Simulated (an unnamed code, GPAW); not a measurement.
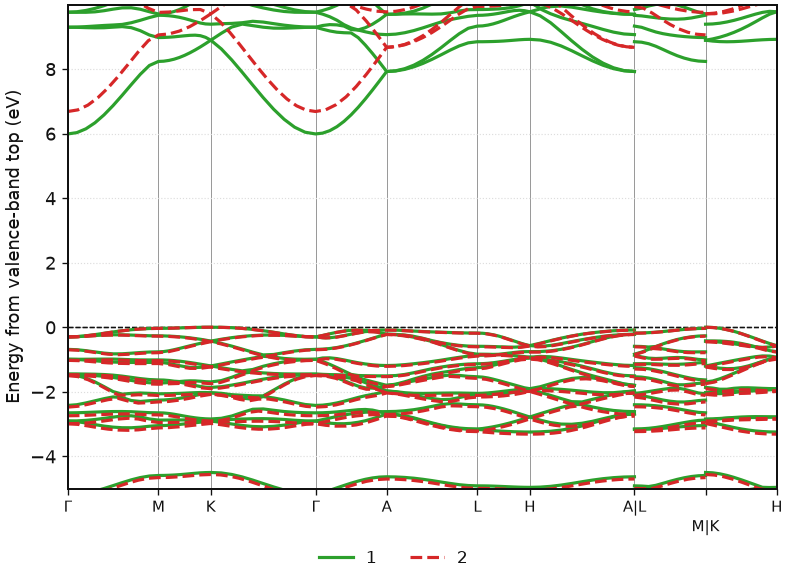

Band structures of SiO₂, space group P3_121, 9 atoms in the cell (a = 4.915 Å, c = 5.431 Å (hexagonal axes)), by two methods on the same cell. Each is counted from its own valence-band top.

### Which curve is which? The methods: r2SCAN (GPAW), PBE (unnamed code).

1 is PBE (unnamed code); 2 is r2SCAN (GPAW). PBE (unnamed code) gives a gap of 5.99 eV along the path and r2SCAN (GPAW) gives a gap of 6.68 eV along the path.

Settings. PBE (unnamed code): PseudoDojo standard (PBE files), no spin polarisation, no spin-orbit coupling, 6×6×5 k mesh, 1143 eV cutoff, Fermi-Dirac smearing of 0.05 eV (unnamed code). r2SCAN (GPAW): GPAW PAW data sets (gpaw-data 1.2.1), no spin polarisation, no spin-orbit coupling, 4×4×4 k mesh, 800 eV cutoff, Fermi-Dirac smearing of 0.05 eV (GPAW 26.7.0).

Bands are joined in order of energy. The two runs differ in program as well. The cell is at 5 GPa in PBE (unnamed code) and 3 GPa in r2SCAN (GPAW). LDA, GGA and most meta-GGA functionals understate gaps. r2SCAN (GPAW): the PAW data sets were made with another functional.

Wall time with 9 atoms in the input: PBE band structure in the unnamed code, 32 s on 4 threads, on Arm Neoverse V2. The hosts were shared, and the unnamed code was a development build.
